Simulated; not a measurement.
```xyz
48
Lattice="-8.4126 0.0000 -6.9051 4.2063 7.2855 -6.9051 4.2063 -7.2855 -6.9051" Properties=species:S:1:pos:R:3 pbc="T T T"
Ga    0.0000   -2.4285  -10.3519
In    0.0000   -2.4285   -3.4584
In    2.0858   -6.0414  -10.3719
In   -4.1718   -2.4284  -10.3721
In    2.0860    1.1843  -10.3720
In   -6.3007    1.2066  -10.3593
In   -2.0840   -6.0399  -10.3458
In    0.0023    4.8683  -10.3592
In    4.1695   -2.4277  -10.3458
In    6.2985    1.2106  -10.3593
In   -2.0856    1.1820  -10.3457
In   -4.2063    4.8570  -10.3806
In   -2.0803   -1.2249  -13.7748
In   -2.0872   -1.2235   -6.9405
In   -0.0022   -4.8319  -13.7749
In    2.0872   -1.2235   -6.9405
In   -0.0036    2.4307  -13.8147
In    0.0036    2.4305   -6.9096
In    4.2063   -4.8612   -6.9096
In   -6.3058   -1.2095   -6.9080
In    2.0824   -1.2287  -13.7748
In    0.0000   -4.8385   -6.9405
In   -4.2039    2.4230  -13.8131
In    6.3035   -1.2135  -13.8131
P     0.0000   -2.4285   -7.9026
P     4.2063    4.8570   -7.7648
P     2.1041   -6.0717   -7.7749
P    -4.2073   -2.4291   -7.7749
P     2.1031    1.2154   -7.7749
P    -6.2987    1.2210   -7.7584
P     2.0998    1.2029  -14.6531
P    -0.0112    4.8630   -7.7584
P     4.2178   -2.4257   -7.7482
P    -2.1027    1.2016  -14.6634
P    -2.1112    1.2228   -7.7482
P     0.0000   -2.4285  -14.6901
P    -1.9818   -1.2809  -11.1635
P    -2.1014   -1.1977   -4.3338
P    -0.0029   -4.7187  -11.1635
P     2.1166   -1.2241   -4.3339
P    -0.0048    2.4334  -11.2166
P     0.0068    2.4302   -4.3116
P    -4.2082   -4.8637  -11.2166
P    -2.0952    6.0970  -11.2177
P     1.9847   -1.2860  -11.1635
P     4.1910    2.4217  -11.2389
P    -4.1879    2.4087  -11.2177
P     6.2831   -1.2203  -11.2177
```

The program warned that a starting moment wasn't kept; spin-polarised, but the moments vanished.

The calculation used DFT PBE, scalar-relativistic, plane waves, PAW.

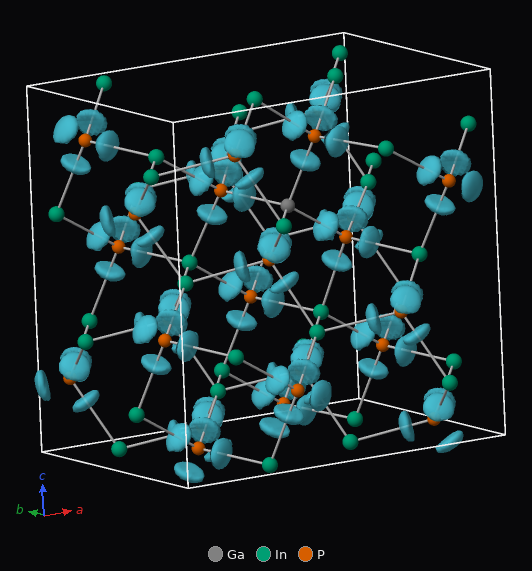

In23GaP24 (cell charge −1, with a compensating background) (cell with a defect). Isosurface of the ELF at 0.85 (cyan), seen slightly off an axis. Only the valence region is drawn (cores and ρ < 0.01 e/Å³ removed). Sticks mark near contacts.

Core electrons are frozen (PAW), and the valence fields are smoothed inside the atomic spheres.

Question: What do the ELF domains correspond to?

Answer: The ELF exceeds this value in four lobes of the valence shell of P pointing towards Ga (polar bonds) and 92 lobes of the valence shell of P pointing towards In (polar bonds), counted in one cell of 48 atoms. Any copies at cell faces, edges or corners count once. Along the contacts the grid gives the following. Ga–P (2.43 Å): the ELF peaks at about 0.90 in the valence shell of P, 0.9 Å from its nucleus, and is about 0.75 at the midpoint. In–P (2.57 Å): the ELF peaks at about 0.90 in the valence shell of P, 0.8 Å from its nucleus, and is about 0.55 at the midpoint.

Cost: a run of the PBE relaxation behind this (48 atoms in its input) took 4 min (wall time) on 4 threads of Arm Neoverse V1, with a peak memory of 3.7 GiB. Launch command: `dft run input.yaml --threads 4 --pin off --max-ram 6144MiB --backend cpu --events-out ev --progress --plain --runs-dir out`. The host was shared, so the time is rough. The program was a development build.
